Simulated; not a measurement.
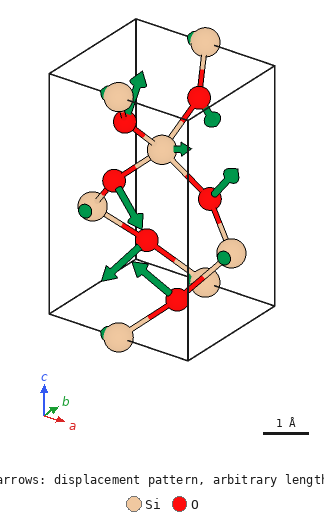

The lowest optical mode of a crystal of SiO2, space group P6₄22 (No. 181), at the zone centre. The green arrows give the relative displacements of the atoms. The picture is a ball-and-stick view of the cell of the calculation, seen slightly off an axis.

Method: DFT PBEsol, scalar-relativistic, plane waves, PAW.

The input:
```yaml
crystal:
  lattice:
    - [5.0802226892, 0.0, 0.0]
    - [-2.5401113446, 4.3996019058, 0.0]
    - [0.0, 0.0, 5.5583698988]
  atoms:
    - { symbol: Si, position: [0.0, 0.5, 0.3333333333] }
    - { symbol: Si, position: [0.5, 0.5, 0.6666666667] }
    - { symbol: Si, position: [0.5, 0.0, 0.0] }
    - { symbol: O, position: [0.5845091951, 0.7922545976, 0.8333333333] }
    - { symbol: O, position: [0.7922545976, 0.5845091951, 0.5] }
    - { symbol: O, position: [0.7922545976, 0.2077454024, 0.1666666667] }
    - { symbol: O, position: [0.4154908049, 0.2077454024, 0.8333333333] }
    - { symbol: O, position: [0.2077454024, 0.4154908049, 0.5] }
    - { symbol: O, position: [0.2077454024, 0.7922545976, 0.1666666667] }
basis:
  ecutwfc: 420
kpoints:
  mp_grid: { grid: [6, 6, 4] }
hamiltonian:
  xc: pbesol
scf:
  occupations: { method: fixed }
output:
  eigenvalues: true
phonons:
  method: dfpt
  dielectric: true
  rigid_motions: translations
  eigenvectors: true
  qmesh: [3, 3, 2]
  temperatures: { t_max: 1000, t_step: 100 }
  qpath:
    path:
      - [[0.0, 0.0, 0.0], [0.5, 0.0, 0.0], [0.33333333, 0.33333333, 0.0], [0.0, 0.0, 0.0], [0.0, 0.0, 0.5], [0.5, 0.0, 0.5], [0.33333333, 0.33333333, 0.5], [0.0, 0.0, 0.5]]
      - [[0.5, 0.0, 0.5], [0.5, 0.0, 0.0]]
      - [[0.33333333, 0.33333333, 0.5], [0.33333333, 0.33333333, 0.0]]
    npoints: 8
```

Run as
```bash
dft run input.yaml --threads 4 --pin off --max-ram 12288MiB --backend cpu --events-out ev --progress --plain --runs-dir out
```

Frequencies are those without the non-analytic (LO–TO) term.

**Is this crystal at a minimum with respect to the drawn distortion?**

No. This is the B₁ mode at 7.8i meV, the lowest optical level, silent by symmetry (neither infrared- nor Raman-active). Atoms of one kind move against one another, with no net shift of any sublattice; the O–Si bond lengths don't change to first order, so for these it is a bending, tilting or sliding motion; the kinetic energy is shared as O 90 %, Si 10 %. The frequency is imaginary, so the structure is unstable against this distortion. Freezing in the drawn pattern lowers the space group from P6₄22 to P3₁21 (No. 152).

Time and hardware: the PBEsol phonon run behind this needed 8.3 min (wall time) on 4 threads of Arm Neoverse V2, with a peak memory of 1.5 GiB. The host was shared with other jobs. The program was a development build.
